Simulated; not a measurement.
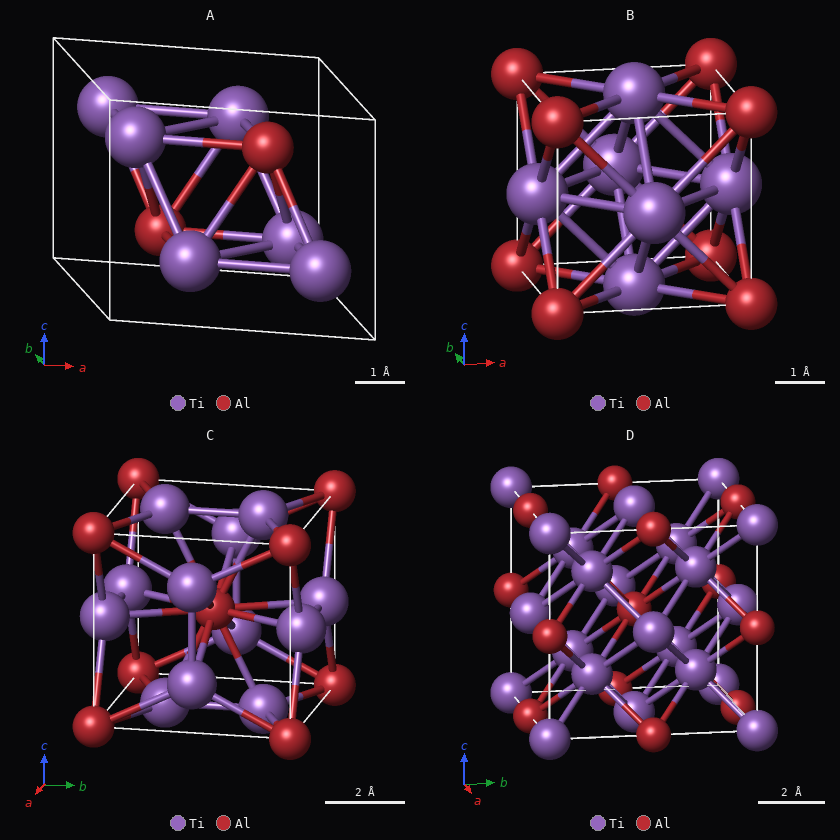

Four structures of Ti3Al, each relaxed to rest (conventional cells in solid outline, small ones repeated, each panel with its own scale). Method: DFT PBE, scalar-relativistic, plane waves, PAW, without spin polarisation.

> What are the structures shown?

A: 8 atoms a cell on a primitive hexagonal lattice, P6_3/mmc; B: Cu₃Au (L1₂) type, Pm-3m; C: Cr₃Si (A15) type, Pm-3n; D: D0₃ (BiF₃ or Fe₃Al type), Fm-3m.

> Which of these is lowest in energy, and how far above it do the others lie?

A, then B (+19 meV/atom), C (+62 meV/atom) and D (+144 meV/atom), energies at zero smearing.

> Collect the results in a table.

| panel | structure | E − E(lowest) (meV/atom) | volume (Å³/atom) | gap (eV) |
| --- | --- | --- | --- | --- |
| A | P6_3/mmc | 0 | 16.7 | metal |
| B | Pm-3m | 19 | 16.6 | metal |
| C | Pm-3n | 62 | 16.8 | metal |
| D | Fm-3m | 144 | 16.7 | metal |

Some of these may be structure types tried for this composition rather than known phases, and the most stable form need not be among them. Gaps are taken on the k-mesh, the band path or extra points of each run.

Run times: 4 timed runs behind this (PBE cell relaxation; inputs of 4 to 8 atoms) needed 20 to 74 s of wall time each, on one thread of Arm Neoverse V2 or Intel Xeon Platinum 8559C (Emerald Rapids). The hosts were shared with other jobs. The program was a development build.
